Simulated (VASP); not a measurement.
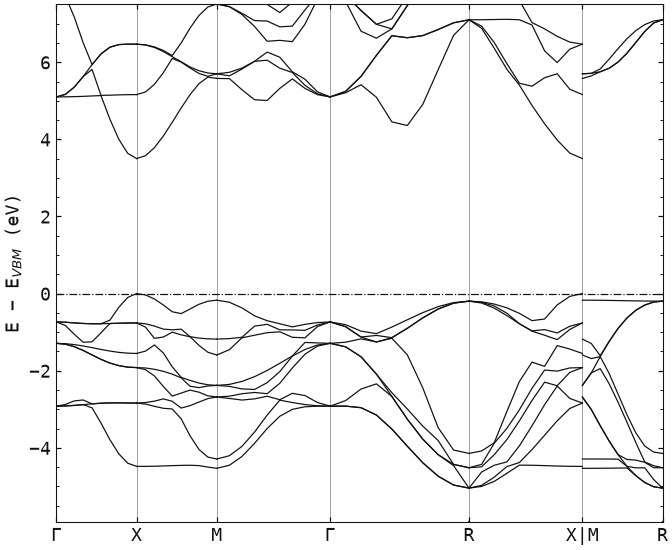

Band structure. Energies are counted from the top of the valence band.

This input was run:

POSCAR:
```
ZrPbO3
1.0
    4.1419200000      0.0000000000      0.0000000000
    0.0000000000      4.1419200000      0.0000000000
    0.0000000000      0.0000000000      4.1419200000
Zr Pb O
1 1 3
Direct
    0.0000000000      0.0000000000      0.0000000000
    0.5000000000      0.5000000000      0.5000000000
    0.5000000000      0.0000000000      0.0000000000
    0.0000000000      0.0000000000      0.5000000000
    0.0000000000      0.5000000000      0.0000000000
```

INCAR.step1:
```
PREC = Accurate ; ENCUT = 520
EDIFF = 1E-5 ; ISMEAR = 0
SIGMA = 0.02 ; LREAL = F
LASPH = T ; NELM = 100
ALGO = Normal ; ISIF = 2
LWAVE = T ; LCHARG = F
LMAXMIX = 4 ; NBANDS = 30
GGA = PE
```

INCAR.step2:
```
PREC = Accurate ; ENCUT = 520
EDIFF = 1E-6 ; ISMEAR = 0
SIGMA = 0.02 ; LREAL = F
LASPH = T ; NELM = 100
ALGO = Normal ; ISIF = 2
LWAVE = F ; LCHARG = F
LMAXMIX = 4 ; GGA = PE
LHFCALC = T ; HFSCREEN = 0.2
PRECFOCK = Fast ; NBANDS = 30
ISTART = 1
```

KPOINTS:
```
Automatic mesh
0
Gamma
  4 4 4
```

KPOINTS_OPT:
```
path GXMGRX,MR
10
line-mode
reciprocal
 0.0000000000  0.0000000000  0.0000000000  G
 0.0000000000  0.5000000000  0.0000000000  X

 0.0000000000  0.5000000000  0.0000000000  X
 0.5000000000  0.5000000000  0.0000000000  M

 0.5000000000  0.5000000000  0.0000000000  M
 0.0000000000  0.0000000000  0.0000000000  G

 0.0000000000  0.0000000000  0.0000000000  G
 0.5000000000  0.5000000000  0.5000000000  R

 0.5000000000  0.5000000000  0.5000000000  R
 0.0000000000  0.5000000000  0.0000000000  X

 0.5000000000  0.5000000000  0.0000000000  M
 0.5000000000  0.5000000000  0.5000000000  R
```

System: cubic perovskite-type ZrPbO3, space group Pm-3m (No. 221), 5 atoms in the cell.

VASP; HSE06, VASP PAW PBE potentials, release 64 (Zr_sv, Pb_d, O), no spin polarisation, no spin-orbit coupling, 4×4×4 k mesh, 520 eV cutoff, Gaussian smearing of 0.02 eV.

> Metal, semiconductor or insulator, and what is the gap?

The material is gapped. The gap along this path is 3.50 eV and direct: both edges lie at X.

> How much do the top valence band and the lowest conduction band disperse along the path?

The top valence band spans 1.0 eV and the lowest conduction band 3.6 eV.

The PAW data sets were made with another functional. Spin-orbit coupling is left out, which matters for Pb. The k mesh is thin for exact exchange. ZrPbO3 is cubic only at high temperature; at room temperature it is distorted. The cell was derived from a database entry in an earlier step, so it needn't be the measured one.

Time and hardware: the HSE06 band structure behind this (5 atoms in its input) took 74 min (wall time) on one MPI rank of Intel Xeon 6975P-C (Granite Rapids). The command was `mpirun -np 1 vasp_std > vasp.out`. The host was shared, so the time is rough.
